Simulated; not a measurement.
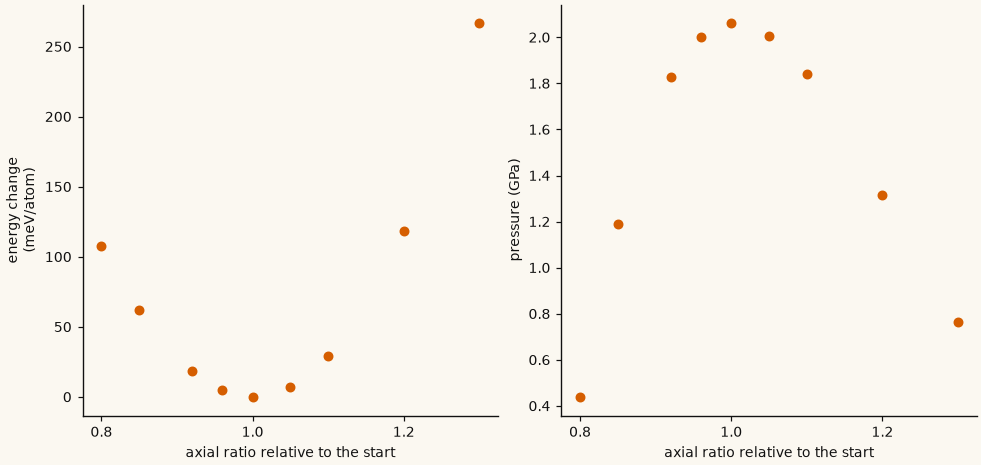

The figure shows the energy change and pressure against relative axial ratio for AlGaP₂, space group P-4m2 (No. 115).

Structure:
```yaml
crystal:
  lattice:
    - [3.86549, 0.00000, 0.00000]
    - [0.00000, 3.86549, 0.00000]
    - [0.00000, 0.00000, 5.45561]
  atoms:
    - { symbol: Al, position: [0.50000, 0.50000, 0.50000] }
    - { symbol: Ga, position: [0.00000, 0.00000, 0.00000] }
    - { symbol: P, position: [0.00000, 0.50000, 0.25039] }
    - { symbol: P, position: [0.50000, 0.00000, 0.74961] }
```

How it was computed, with an electronic-structure code: deformation of a crystal at fixed volume, lengths along the axis scaled against those across it, fractional coordinates fixed, by plane-wave density functional theory with PAW datasets, free energies less that of the undisturbed cell, pressure positive in compression; scalar-relativistic. Level: PBE, no spin polarisation.

```tsv
setting	value
wave cutoff	420 eV
k mesh	8×8×6
occupations	Gaussian
smearing width	0.05 eV
k shift	(0, 0, 0) (mesh steps)
start	as given
path	tetragonal
axis direction	(0, 0, 1) (Cartesian unit vector)
```

### Where does the curve of the energy change have its lowest point?

The lowest computed point is at relative axial ratio 1.00 (0 meV/atom), and no other minimum shows.

### What does the pressure do across the range?

It goes from 0.439 GPa at relative axial ratio 0.80 to 0.766 GPa at 1.30, not monotonically, with a high of 2.061 GPa at 1.00.

Keep in mind: gap closes along the scan on a mesh chosen for the insulator; reference crystal is not relaxed; the atomic fractions, and in a volume scan the shape, are frozen while scaling, which makes layered, chain and framework solids too stiff.

The computed values:

| axial ratio relative to the start | energy change (meV/atom) | pressure (GPa) |
| --- | --- | --- |
| 0.80 | 108 | 0.439 |
| 0.85 | 62 | 1.189 |
| 0.92 | 18 | 1.826 |
| 0.96 | 5 | 2.000 |
| 1.00 | 0 | 2.061 |
| 1.05 | 7 | 2.005 |
| 1.10 | 29 | 1.839 |
| 1.20 | 119 | 1.316 |
| 1.30 | 267 | 0.766 |

Time and hardware: 9 of the runs behind this (PBE single point; inputs of 4 atoms) needed 14 to 23 s of wall time each (median 16 s), on one thread of Intel Xeon at 2.5 GHz (Skylake/Cascade Lake). Launch command: `dft run input.yaml --threads 1 --pin off --max-ram 2560MiB --backend cpu --events-out ev --progress --plain --runs-dir out`. The hosts were shared, and the program was a development build.
